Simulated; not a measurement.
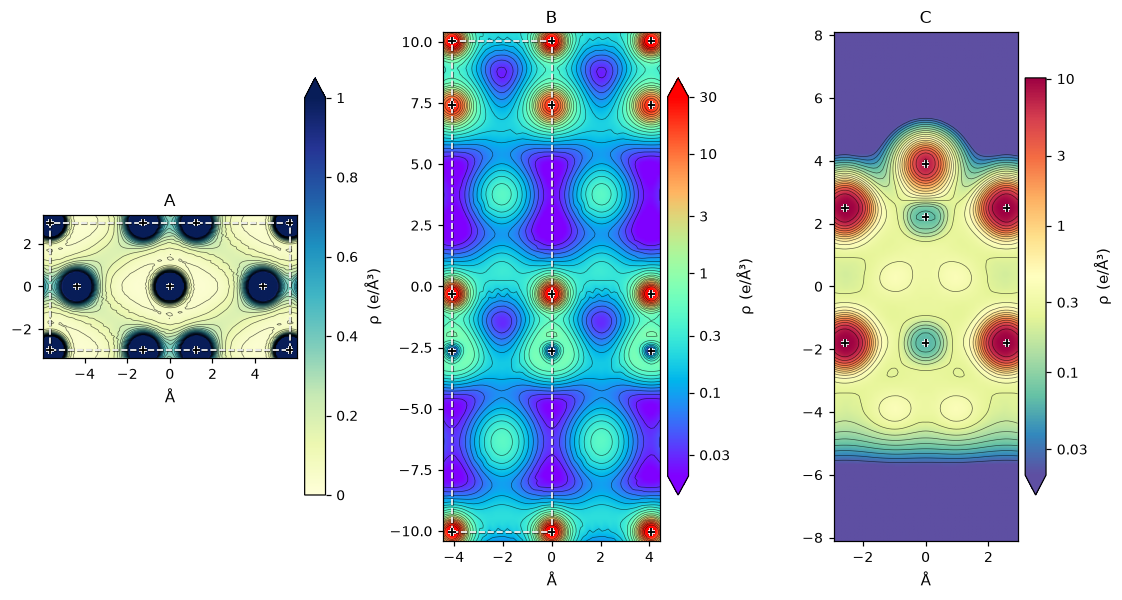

The valence electron density of 3 systems, each on a plane through atoms (crosses mark nuclei in the plane).

All numbers below come from an electronic-structure code, DFT PBEsol, scalar-relativistic, plane waves, PAW.

System 1: Al$_{4}$Ru$_{4}$O (slab), the (11̄0) plane of the calculation cell, a cut from vacuum to vacuum. Relaxed with some atoms or directions held in place (force components of up to 0.3 eV/Å remain); computed without spin polarisation.

System 2: NaGa$_{4}$, the (11̄0) plane of the conventional cell. Space group I4/mmm; changed on purpose from its base cell (volume × 1.03, shape and atoms relaxed); computed without spin polarisation.

```
CELL_PARAMETERS angstrom
4.23208 0.00000 0.00000
0.00000 4.23208 0.00000
0.00000 0.00000 11.23045
ATOMIC_POSITIONS crystal
Na 0.00000 0.00000 0.00000
Na 0.50000 0.50000 0.50000
Ga 0.00000 0.00000 0.38903
Ga 0.50000 0.50000 0.88903
Ga 0.00000 0.00000 0.61097
Ga 0.50000 0.50000 0.11097
Ga 0.00000 0.50000 0.25000
Ga 0.50000 0.00000 0.75000
Ga 0.50000 0.00000 0.25000
Ga 0.00000 0.50000 0.75000
```

System 3: Ga$_{2}$SbP, the (010) plane of the conventional cell. Space group R3m.

```yaml
crystal:
  lattice:
    - [4.08303, 0.00000, 0.00000]
    - [-2.04152, 3.53601, 0.00000]
    - [0.00000, 0.00000, 20.09744]
  atoms:
    - { symbol: Ga, position: [0.00000, 0.00000, 0.00717] }
    - { symbol: Ga, position: [0.66667, 0.33333, 0.34050] }
    - { symbol: Ga, position: [0.33333, 0.66667, 0.67384] }
    - { symbol: Ga, position: [0.33333, 0.66667, 0.15871] }
    - { symbol: Ga, position: [0.00000, 0.00000, 0.49204] }
    - { symbol: Ga, position: [0.66667, 0.33333, 0.82537] }
    - { symbol: Sb, position: [0.66667, 0.33333, 0.20903] }
    - { symbol: Sb, position: [0.33333, 0.66667, 0.54236] }
    - { symbol: Sb, position: [0.00000, 0.00000, 0.87569] }
    - { symbol: P, position: [0.33333, 0.66667, 0.04176] }
    - { symbol: P, position: [0.00000, 0.00000, 0.37510] }
    - { symbol: P, position: [0.66667, 0.33333, 0.70843] }
```

> Which map belongs to which system?

Panel A is system 2, NaGa$_{4}$: the plane holds Na and Ga. Ga–Ga (2.49 Å): the density is about 0.39 e/Å³ at the midpoint. Panel B is system 3, Ga$_{2}$SbP: the plane holds Ga, Sb and P. Ga–P (2.35 Å): the density is about 0.55 e/Å³ at the midpoint. Panel C is system 1, Al$_{4}$Ru$_{4}$O: the plane holds Al, Ru and O. Al–O (1.68 Å): ρ at the midpoint is about 0.92 e/Å³.

Wall time of the runs: PBEsol cell relaxation (4 atoms), 1.9 min on 2 threads of Arm Neoverse V2; PBEsol fixed-volume relaxation (5 atoms), 2 min on one thread of AMD EPYC 7R43 (Zen 3); PBEsol relaxation (9 atoms), 2.7 min on 2 threads of Intel Xeon Platinum 8259CL (Skylake/Cascade Lake). Launch command of the longest: `dft run input.yaml --threads 2 --pin off --max-ram 5120MiB --backend cpu --events-out ev --progress --plain --runs-dir out`. The times give a sense of scale, and aren't a controlled comparison. The hosts were shared, and the program was a development build.
